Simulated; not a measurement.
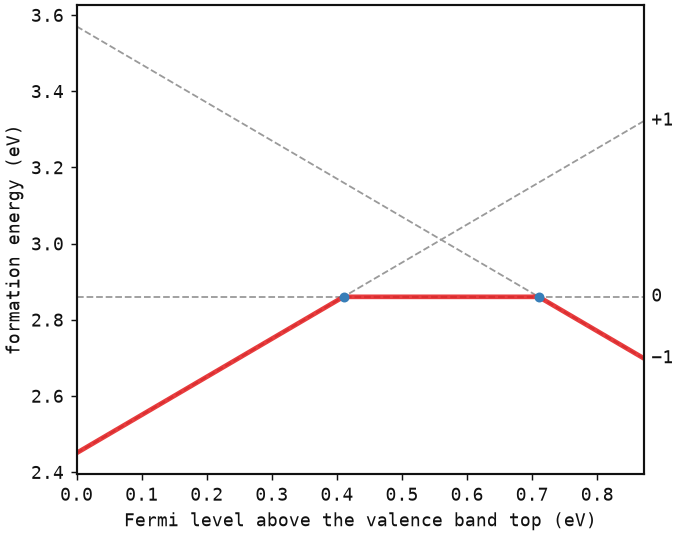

Formation energy of each charge state against the Fermi level for substitution (removed Te, added Cu) in Te₂Mo. The thick line follows the lowest charge state; the axis spans the host's computed gap.

The stable charge changes at 0.41 eV (+1/0) and 0.71 eV (0/−1) above the valence band top. Of the charges run, the lowest is +1 at the valence band top, 0 at mid-gap and −1 at the conduction band bottom, 0.87 eV higher. With the Fermi level at mid-gap the formation energy is 2.9 eV against the elements' standard states.

Calculation: charge states of a point defect in a periodic supercell, each relaxed, energies over the elements' standard states with the Fermi level at the host's valence band top, point-charge and potential alignment terms added, no band filling term, levels over that top; plane waves with PAW datasets; energies extrapolated to zero smearing. Level: PBE with D3(BJ), allowed.

| setting | value |
| --- | --- |
| host atoms in supercell | 36 |
| wave cutoff | 420 eV |
| k mesh | 2×2×2 |
| occupations | Gaussian |
| smearing width | 0.01 eV |
| k shift | (0.5, 0.5, 0.5) (mesh steps) |
| start displacement | 0.05 Å |
| defect kind | substitution |
| removed element | Te |
| added element | Cu |
| defect place | (0.3333, 0.6667, 0.7614) (fraction of the host cell vector) |
| host gap | 0.872 eV |
| static dielectric xx yy zz | (19.88, 19.88, 6.57) |

Cell as given: a = 3.495 Å, b = 3.495 Å, c = 7.624 Å, α = 90.00°, β = 90.00°, γ = 120.00°; 3 atoms.

Caveats: a crossing between the sampled k points may be missed; charged cell in a neutralising background; coarse k mesh; potential alignment in doubt; random start near the defect, other minima possible; small supercell; starting moments lost.

Wall-clock times with 36 atoms in the input: PBE+D3(BJ) single point, 38 s on 4 threads of Arm Neoverse V2; PBE+D3(BJ) relaxation (3 runs), 6.5 to 9.1 min each on 4 threads of Intel Xeon 6975P-C (Granite Rapids). Launch command: `dft run input.yaml --threads 4 --pin off --max-ram 10240MiB --backend cpu --events-out ev --progress --plain --runs-dir out`. The times give a sense of scale, and aren't a controlled comparison. The machines were shared, and the program was a development build.
